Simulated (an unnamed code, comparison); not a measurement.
System: LaNiC₂ (orthorhombic CeNiC2 type), space group Amm2 (No. 38).

Calculation (unnamed code): density functional and related methods for the ideal system with static nuclei, beside a published experiment.

measurement temperature 300 K.

The measurement: neutron powder diffraction, Rietveld; arc-melted annealed polycrystal.

Settings: LDA: 420 eV, k mesh 10×12×12, own relaxed cell; PBE: 420 eV, k mesh 10×12×12, own relaxed cell; PBE+D3(BJ): 420 eV, k mesh 10×12×12, own relaxed cell; PBEsol: 420 eV, k mesh 10×12×12, own relaxed cell; r2SCAN: 500 eV, k mesh 10×12×12, own relaxed cell.

What does the calculation give for the lattice constant c (Amm2, standard setting) by several levels of theory beside the measured value? The cases: LDA; PBE; PBE+D3(BJ); PBEsol; r2SCAN.

The measured value is 6.199 ± 0.002 Å. Nearest: PBE. From nearest to farthest: PBE 6.144 (−0.9 %); r2SCAN 6.115 (−1.4 %); PBE+D3(BJ) 6.084 (−1.9 %); PBEsol 6.045 (−2.5 %); LDA 5.974 (−3.6 %) (values in Å). All levels lie below the measurement.

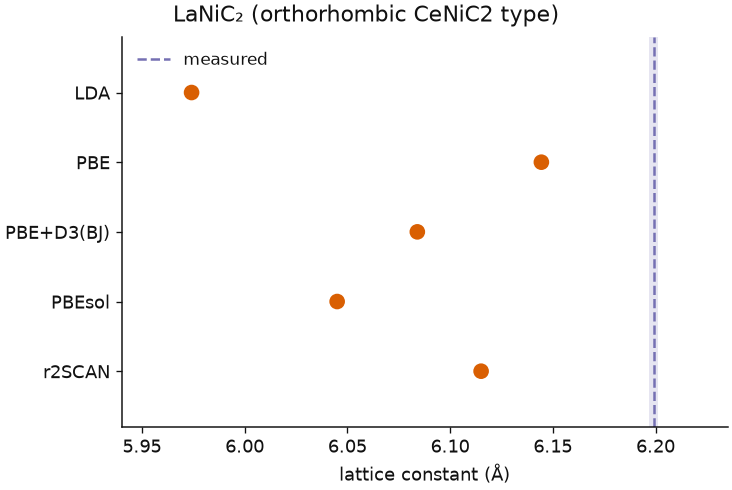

Caveats: about the measurement: room-temperature value; about the measurement and the calculation: same axis of the same Amm2 cell; measured at 300 K, computed with static nuclei; runs made as convergence tests (coarser mesh, lower cutoff, thinner slab) are left out here.

Notes kept with the whole set of runs made for this paper; some concern runs or levels that aren't shown here:
- Warning in the output of PBE, cutoff lowered to 240 eV probe on 4×6×6, PBE, cutoff lowered to 240 eV prerelax on 6×6×6, PBE, cutoff lowered to 240 eV relax on 10×12×12, PBE, cutoff lowered to 240 eV tightm on 10×12×12: Warning: basis.ecutwfc = 240 eV is below the records' recommended 420 eV, and the density's cutoff is lower with it unless basis.ecutrho_ratio is high enough to keep the records' density cutoff: compare with a run at a higher cutoff
- The PBE, cutoff lowered to 240 eV run 'relax at fixed volume' ended as timeout.
- Cells, moduli and phonons were computed without spin-orbit coupling.
- The levels marked 'coarse k mesh' or 'cutoff lowered' are unconverged on purpose, to show what the saving costs.
- The runs used are flagged as follows: more bands were taken in during the run (PBE tightm on 10×12×12, PBE, cutoff lowered to 240 eV tightm on 10×12×12); the cutoff lies below the one recommended for the datasets (PBE, cutoff lowered to 240 eV probe on 4×6×6, PBE, cutoff lowered to 240 eV prerelax on 6×6×6, PBE, cutoff lowered to 240 eV relax on 10×12×12, PBE, cutoff lowered to 240 eV tightm on 10×12×12).
- The levels differ in their occupations: smearing of 0.15 eV for PBE, coarse k mesh, PBE, cutoff lowered to 240 eV, PBE, PBEsol; smearing of 0.1 eV for LDA, PBE+D3(BJ), r2SCAN.

Wall-clock times with 4 atoms in the input, where recorded: PBEsol single point, 3.7 s on 2 threads; PBE single point (2 runs), 2.6 to 8.2 s each on one thread; PBE cell relaxation (5 runs), 57 s to 7.9 min each on 1 to 2 threads; PBE+D3(BJ) cell relaxation, 3.4 min on 2 threads; LDA cell relaxation, 3.6 min on 2 threads; PBEsol cell relaxation (2 runs), 3.6 to 4.2 min each on 2 threads; r2SCAN cell relaxation, 6.1 min on 2 threads. They ran on various Arm Neoverse and Intel Xeon processors. Launch command of the longest: `dft run input.yaml --threads 1 --pin off --max-ram 2560MiB --backend cpu --events-out ev --progress --plain --runs-dir out`. This isn't a like-for-like benchmark. The hosts were shared with other jobs. The unnamed code was a development build.
